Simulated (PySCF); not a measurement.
# Run report: MoS₂, density-of-states run (part 1 of 2)

- system: MoS₂ (P-3m1, 3 atoms in the cell)
- method: Kohn-Sham DFT of a periodic cell in Gaussian orbitals, PBEsol, DZVP-MOLOPT-SR/GTH-PBE, no spin polarisation (PySCF 2.14.0)

The structure derives from a Materials Project entry.

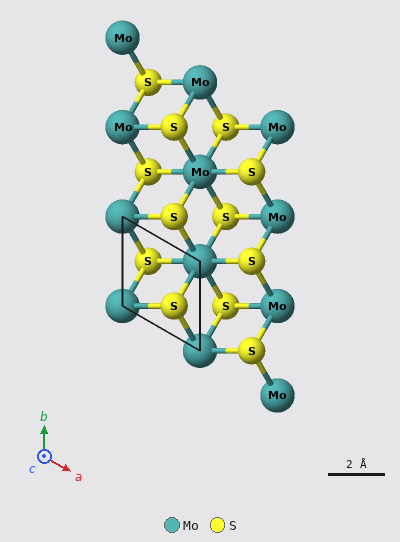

*The structure (ball-and-stick view of the cell of the calculation, repeated 2 × 3 × 1, along the c axis). An atom can appear more than once, as a periodic image.*

Key numbers

- outcome: converged
- space group (tolerance 0.01 Å): P-3m1 (164)
- electrons treated: 26
- free energy: −2410.8447 eV
- total energy: −2410.8361 eV
- Fermi energy: 10.261 eV
- gap on the k-point mesh: none (metallic)
- hardware: 4 threads of Intel Xeon @ 2.50GHz (Skylake/Cascade Lake), 189 GiB of memory available, shared host

Input file
```python
import json
import numpy as np
from pyscf.pbc import gto, scf, dft, df

cell = gto.Cell()
cell.basis = {'Mo': 'DZVP-MOLOPT-SR-GTH-q14', 'S': 'DZVP-MOLOPT-SR-GTH-q6'}
cell.pseudo = {'Mo': 'GTH-PBE-q14', 'S': 'GTH-PBE-q6'}
cell.fromfile('MoS2.cif')
cell.ke_cutoff = 76  # hartree
cell.exp_to_discard = 0.02
cell.precision = 1e-08
cell.space_group_symmetry = True
cell.symmorphic = False
cell.max_memory = 5880  # MB
cell.verbose = 4
cell.build()

res = {}
kpts = cell.make_kpts([9, 9, 4], space_group_symmetry=True, time_reversal_symmetry=True)
cell.space_group_symmetry = False  # the mesh holds the operations; no search on the supercells of the integral code
mf = dft.KRKS(cell, kpts, xc='pbesol')
mf = mf.multigrid_numint()
mf = mf.smearing(sigma=0.00183747, method='fermi')  # hartree
mf.conv_tol = 1e-07
mf.max_cycle = 60

mf.kernel()
res.update(converged=bool(mf.converged), e_tot=mf.e_tot, nelec=cell.nelectron, nao=cell.nao, mesh=list(map(int, cell.mesh)), a=cell.lattice_vectors().tolist(), coords=cell.atom_coords().tolist(),
           mo_energy=[np.real(x).tolist() for x in mf.mo_energy], mo_occ=[np.real(x).tolist() for x in mf.mo_occ])
res.update(e_free=mf.e_free, e_zero=mf.e_zero)
res.update(kpts=kpts.kpts_scaled_ibz.tolist(), weights=kpts.weights_ibz.tolist())
res['parts'] = {k: float(np.real(v)) for k, v in mf.scf_summary.items() if np.isscalar(v)}
json.dump(res, open('results.json', 'w'))
if not mf.converged:
    raise SystemExit('SCF not converged')

print('levels (eV)')
for i, kp in enumerate(res['kpts'][:40]):
    print('k %7.4f %7.4f %7.4f  ' % tuple(kp), ' '.join('%.3f' % (x * 27.211386) for x in res['mo_energy'][i][:18]))

mf = mf.to_khf()  # unfold to the whole mesh
kpts = mf.kpts
# Mulliken populations
dm, s = np.asarray(mf.make_rdm1()), np.asarray(mf.get_ovlp())
sites = cell.aoslice_by_atom()[:, 2:]
tot = np.einsum('kij,kji->i', dm, s).real / len(kpts)
res['mulliken'] = [cell.atom_charge(i) - tot[a0:a1].sum() for i, (a0, a1) in enumerate(sites)]
print('Mulliken charges', np.round(res['mulliken'], 5))

# density of states, Gaussians of 0.15 eV
e = np.asarray(mf.mo_energy).real.reshape(1, -1) * 27.211386
ef = mf.get_fermi()
ef = np.max(ef) * 27.211386
x = np.arange(-15, 10.01, 0.1) + round(ef, 1)
dos = np.exp(-((x[:, None, None] - e) / 0.15) ** 2 / 2).sum(-1).T / (0.15 * np.sqrt(2 * np.pi) * len(kpts)) * 2
res.update(dos_e=x.tolist(), dos=dos.tolist())
for a, b in zip(x[::5], dos.T[::5]):
    print('%8.2f' % a, ' '.join('%9.4f' % y for y in b))

# density on a uniform mesh
grids = dft.gen_grid.UniformGrids(cell)
grids.mesh = [19, 19, 33]
grids.build()
ni = dft.numint.KNumInt()
rho = [ni.get_rho(cell, x, grids, kpts) for x in [dm]]
np.save('rho.npy', np.reshape(rho, (-1, *grids.mesh)))
res['done'] = True
json.dump(res, open('results.json', 'w'))
```

File MoS2.cif
```
data_MoS2
_cell_length_a 3.22746456
_cell_length_b 3.22746456
_cell_length_c 6.31247342
_cell_angle_alpha 90.00000000
_cell_angle_beta 90.00000000
_cell_angle_gamma 120.00000000
_space_group_name_H-M_alt 'P1'
_space_group_name_Hall 'P 1'
_space_group_IT_number 1
loop_
_space_group_symop_operation_xyz
'x,y,z'
loop_
_atom_site_label
_atom_site_type_symbol
_atom_site_symmetry_multiplicity
_atom_site_Wyckoff_symbol
_atom_site_fract_x
_atom_site_fract_y
_atom_site_fract_z
_atom_site_occupancy
Mo1 Mo 1 a 0.0000000000 0.0000000000 0.5000000000 1
S1 S 1 a 0.6666666667 0.3333333333 0.7446806800 1
S2 S 1 a 0.3333333333 0.6666666667 0.2553193200 1
```

Command:
```bash
OMP_NUM_THREADS=4 python -u run.py > log
```

Log
```
Discarded 0 diffused primitive functions, 0 contracted functions
time reversal: False
k-points in IBZ                         weights
  0:  0.000000,  0.000000,  0.000000    1/324
  1:  0.000000,  0.000000,  0.500000    1/324
  2:  0.000000,  0.000000,  0.750000    2/324
  3:  0.555556,  0.444444, -0.000000    6/324
  4:  0.555556,  0.444444,  0.250000    6/324
  5:  0.555556,  0.444444,  0.500000    6/324
  6:  0.555556,  0.444444,  0.750000    6/324
  7:  0.666667,  0.333333, -0.000000    6/324
  8:  0.666667,  0.333333,  0.250000    6/324
  9:  0.666667,  0.333333,  0.500000    6/324
 10:  0.666667,  0.333333,  0.750000    6/324
 11:  0.666667,  0.666667, -0.000000    2/324
 12:  0.666667,  0.666667,  0.500000    2/324
 13:  0.666667,  0.666667,  0.750000    4/324
 14:  0.777778,  0.222222, -0.000000    6/324
 15:  0.777778,  0.222222,  0.250000    6/324
 16:  0.777778,  0.222222,  0.500000    6/324
 17:  0.777778,  0.222222,  0.750000    6/324
 18:  0.777778,  0.666667, -0.000000    12/324
 19:  0.777778,  0.666667,  0.250000    12/324
 20:  0.777778,  0.666667,  0.500000    12/324
 21:  0.777778,  0.666667,  0.750000    12/324
 22:  0.777778,  0.777778,  0.000000    6/324
 23:  0.777778,  0.777778,  0.500000    6/324
 24:  0.777778,  0.777778,  0.750000    12/324
 25:  0.888889,  0.111111, -0.000000    6/324
 26:  0.888889,  0.111111,  0.250000    6/324
 27:  0.888889,  0.111111,  0.500000    6/324
 28:  0.888889,  0.111111,  0.750000    6/324
 29:  0.888889,  0.555556, -0.000000    6/324
 30:  0.888889,  0.555556,  0.500000    6/324
 31:  0.888889,  0.555556,  0.750000    12/324
 32:  0.888889,  0.666667, -0.000000    12/324
 33:  0.888889,  0.666667,  0.250000    12/324
 34:  0.888889,  0.666667,  0.500000    12/324
 35:  0.888889,  0.666667,  0.750000    12/324
 36:  0.888889,  0.777778, -0.000000    12/324
 37:  0.888889,  0.777778,  0.250000    12/324
 38:  0.888889,  0.777778,  0.500000    12/324
 39:  0.888889,  0.777778,  0.750000    12/324
 40:  0.888889,  0.888889, -0.000000    6/324
 41:  0.888889,  0.888889,  0.500000    6/324
 42:  0.888889,  0.888889,  0.750000    12/324

******** <class 'pyscf.pbc.scf.smearing.SmearingKsymAdaptedKRKS'> ********
method = SmearingKsymAdaptedKRKS
initial guess = minao
damping factor = 0
level_shift factor = 0
DIIS = <class 'pyscf.scf.diis.CDIIS'>
diis_start_cycle = 1
diis_space = 8
diis_damp = 0
SCF conv_tol = 1e-07
SCF conv_tol_grad = None
SCF max_cycles = 60
direct_scf = True
direct_scf_tol = 1e-13

******** PBC SCF flags ********
N kpts (BZ) = 324
N kpts (IBZ) = 43
Exchange divergence treatment (exxdiv) = ewald
    madelung (= occupied orbital energy shift) = 0.05720817857242022
    Total energy shift due to Ewald probe charge = -1/2 * Nelec*madelung = -0.743706321441
DF object = <pyscf.pbc.df.fft.FFTDF object>
XC functionals = pbesol
small_rho_cutoff = 0
Uniform grid, mesh = [25 25 49]
Set gradient conv threshold to 0.000316228
nelec by numeric integration = 25.999999999999748
init E= -87.6569877004566
    sigma = 0.00183747  Optimized mu = 0.522973569864  entropy = 0.225004876558
nelec by numeric integration = 26.00000000002184
    Total E(T) = -87.3278959797519  Free energy = -87.3283094194624  E0 = -87.3281026996071
cycle= 1 E= -87.3278959797519  delta_E= 0.329  |g|= 14.4  |ddm|= 30.3
    sigma = 0.00183747  Optimized mu = 0.168214625794  entropy = 0.296404376417
nelec by numeric integration = 25.999999999859593
    Total E(T) = -72.4577655984989  Free energy = -72.4583102326485  E0 = -72.4580379155737
cycle= 2 E= -72.4577655984989  delta_E= 14.9  |g|= 49.1  |ddm|= 76.9
    sigma = 0.00183747  Optimized mu = 0.353261135463  entropy = 0.127939906707
nelec by numeric integration = 25.99999999999344
    Total E(T) = -88.5203839728768  Free energy = -88.5206190586171  E0 = -88.520501515747
cycle= 3 E= -88.5203839728768  delta_E= -16.1  |g|= 3.39  |ddm|= 68.5
    sigma = 0.00183747  Optimized mu = 0.380312847037  entropy = 0.161344030708
nelec by numeric integration = 25.999999999990248
    Total E(T) = -88.5933194936768  Free energy = -88.5936159584929  E0 = -88.5934677260848
cycle= 4 E= -88.5933194936768  delta_E= -0.0729  |g|= 0.49  |ddm|= 5.69
    sigma = 0.00183747  Optimized mu = 0.373028414534  entropy = 0.172833382445
nelec by numeric integration = 25.999999999990727
    Total E(T) = -88.5913270142294  Free energy = -88.5916445903846  E0 = -88.591485802307
cycle= 5 E= -88.5913270142294  delta_E= 0.00199  |g|= 0.906  |ddm|= 2.52
    sigma = 0.00183747  Optimized mu = 0.375799871073  entropy = 0.175015222459
nelec by numeric integration = 25.999999999990568
    Total E(T) = -88.5964640965578  Free energy = -88.5967856817786  E0 = -88.5966248891682
cycle= 6 E= -88.5964640965578  delta_E= -0.00514  |g|= 0.0918  |ddm|= 1.65
    sigma = 0.00183747  Optimized mu = 0.376966373819  entropy = 0.172378878155
nelec by numeric integration = 25.999999999990443
    Total E(T) = -88.5965851762901  Free energy = -88.5969019173073  E0 = -88.5967435467987
cycle= 7 E= -88.5965851762901  delta_E= -0.000121  |g|= 0.0355  |ddm|= 0.389
    sigma = 0.00183747  Optimized mu = 0.37709141071  entropy = 0.172770654463
nelec by numeric integration = 25.99999999999042
    Total E(T) = -88.5965924636529  Free energy = -88.5969099245473  E0 = -88.5967511941001
cycle= 8 E= -88.5965924636529  delta_E= -7.29e-06  |g|= 0.00343  |ddm|= 0.0482
    sigma = 0.00183747  Optimized mu = 0.37710326259  entropy = 0.172673914666
nelec by numeric integration = 25.99999999999043
    Total E(T) = -88.5965927562871  Free energy = -88.5969100394251  E0 = -88.5967513978561
cycle= 9 E= -88.5965927562871  delta_E= -2.93e-07  |g|= 0.00026  |ddm|= 0.0117
    sigma = 0.00183747  Optimized mu = 0.377100157318  entropy = 0.17268239791
nelec by numeric integration = 25.99999999999043
    Total E(T) = -88.596592741301  Free energy = -88.5969100400266  E0 = -88.5967513906638
cycle= 10 E= -88.596592741301  delta_E= 1.5e-08  |g|= 1.06e-05  |ddm|= 0.000864
    sigma = 0.00183747  Optimized mu = 0.37710004434  entropy = 0.172680623372
```

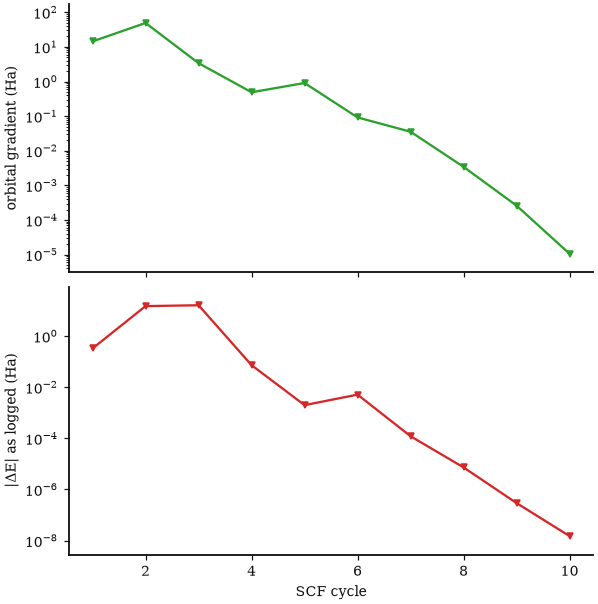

*Convergence of the self-consistent field: orbital gradient and size of the energy change against the SCF cycle.*

The residual comes down, with one marked jump up, by a factor of about 3, at step 2.

```
nelec by numeric integration = 25.999999999990415
    Total E(T) = -88.5965927445545  Free energy = -88.5969100400196  E0 = -88.5967513922871
Extra cycle  E= -88.5965927445545  delta_E= -3.25e-09  |g|= 3.39e-05  |ddm|= 0.000128
converged SCF energy = -88.5965927445545
levels (eV)
k  0.0000  0.0000  0.0000   -52.911 -25.830 -25.814 -25.814 -4.594 -3.104 3.504 6.158 6.158 8.442 9.212 9.276 9.276 9.955 9.955 13.497 13.497 16.614
k  0.0000  0.0000  0.5000   -52.911 -25.830 -25.814 -25.814 -4.417 -3.401 4.294 6.167 6.167 6.635 9.270 9.270 9.887 9.887 10.211 13.658 13.658 17.465
k  0.0000  0.0000  0.7500   -52.911 -25.830 -25.814 -25.814 -4.515 -3.245 3.843 6.163 6.163 7.416 9.273 9.273 9.894 9.920 9.920 13.577 13.577 17.075
k  0.5556  0.4444 -0.0000   -52.883 -26.133 -25.888 -25.767 -3.008 -2.379 3.483 5.065 5.684 6.134 7.027 8.452 8.543 11.165 11.894 13.902 14.221 16.711
k  0.5556  0.4444  0.2500   -52.883 -26.133 -25.888 -25.767 -3.056 -2.305 3.461 4.754 5.793 6.106 7.545 8.328 8.536 11.167 12.009 13.715 14.112 16.065
k  0.5556  0.4444  0.5000   -52.883 -26.133 -25.888 -25.767 -3.061 -2.301 3.474 4.795 5.667 6.085 7.693 8.261 8.595 11.176 11.891 13.581 14.745 15.996
k  0.5556  0.4444  0.7500   -52.883 -26.133 -25.888 -25.767 -3.013 -2.374 3.504 5.083 5.582 6.113 7.104 8.511 8.534 11.173 11.803 13.765 14.852 16.260
k  0.6667  0.3333 -0.0000   -52.889 -26.062 -25.871 -25.782 -3.273 -2.772 4.421 4.919 5.540 6.300 7.553 8.261 8.691 11.060 11.268 13.728 13.936 17.500
k  0.6667  0.3333  0.2500   -52.889 -26.062 -25.871 -25.782 -3.298 -2.730 4.230 4.752 5.846 6.270 7.959 8.329 8.413 11.098 11.642 13.219 13.534 16.713
```
